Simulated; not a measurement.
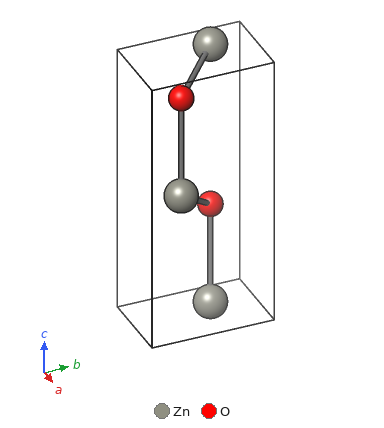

Ball-and-stick drawing of the structure, looking slightly off an axis. The conventional unit cell is outlined; an atom on or near a face, edge or corner is repeated at each equivalent position.

The lattice constants are a = 3.28 Å, b = 3.28 Å, c = 5.29 Å, α = 90.00°, β = 90.00°, γ = 120.00°.

Bonding distances used: O–Zn up to 2.44 Å (cut-off distances).

**What is the formula unit?**

ZnO. The cell holds 2 Zn, 2 O, counting shared atoms by their share.

**Which space group does it belong to?**

P6_3mc (No. 186), with Zn on 2b and O on 2b.

**Structure type?**

Wurtzite.

**Describe the bonded network.**

The bonds build a three-dimensional framework.

The initial geometry was a measured structure from the Crystallography Open Database. Earlier steps of the study, as a rule a relaxation of our own, may have changed the cell and positions, so they can lie some per cent off the listed ones. An electronic-structure calculation with the program was run on it.

The PBE phonon run behind this took 66 s of wall time on 2 threads of Arm Neoverse V1, with a peak memory of 0.56 GiB. Launch command: `dft run input.yaml --threads 2 --pin off --max-ram 5120MiB --backend cpu --events-out ev --progress --plain --runs-dir out`. The host was shared with other jobs. The program was a development build.
